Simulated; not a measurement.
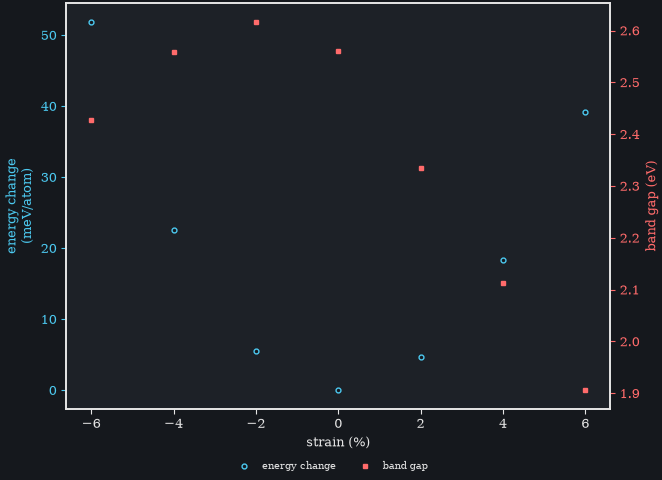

The plot gives the computed energy change and band gap against strain for MgSe, space group P6_3mc (No. 186).

Cell as given: a = 4.256 Å, b = 4.256 Å, c = 6.865 Å, α = 90.00°, β = 90.00°, γ = 120.00°; 4 atoms.

Calculation: energy, stress and cell of a relaxed crystal along a series of strains, atoms and what the cell freedom names relaxed within the symmetry; plane waves with PAW datasets, Γ-centred k mesh; energies extrapolated to zero smearing. Level: PBE, no spin polarisation.

- wave cutoff: 420 eV
- k mesh: 6×6×4
- occupations: Gaussian
- smearing width: 0.02 eV
- strain kind: biaxial in the ab plane
- cell freedom: length and tilt of c free

Is the given structure stable along this path?

Yes: the energy rises on both sides of the starting structure, which is therefore a minimum along this path.

How does the band gap respond?

It stays open and runs from 2.428 eV at strain −6 % to 1.906 eV at 6 %, with its largest value, 2.617 eV, at −2 %.

The computed values:

```
strain (%)  energy change (meV/atom)  band gap (eV)
        -6                     51.88          2.428
        -4                     22.49          2.558
        -2                      5.57          2.617
         0                      0.00          2.560
         2                      4.68          2.335
         4                     18.32          2.113
         6                     39.18          1.906
```

Wall time of the runs with 4 atoms in the input: PBE single point, 4.7 s on one thread of Intel Xeon Platinum 8375C (Ice Lake); PBE cell relaxation (6 runs), 24 to 40 s each on one thread of Arm Neoverse V2. Launch command: `dft run input.yaml --threads 1 --pin off --max-ram 2560MiB --backend cpu --events-out ev --progress --plain --runs-dir out`. This isn't a like-for-like benchmark. The hosts were shared, and the program was a development build.
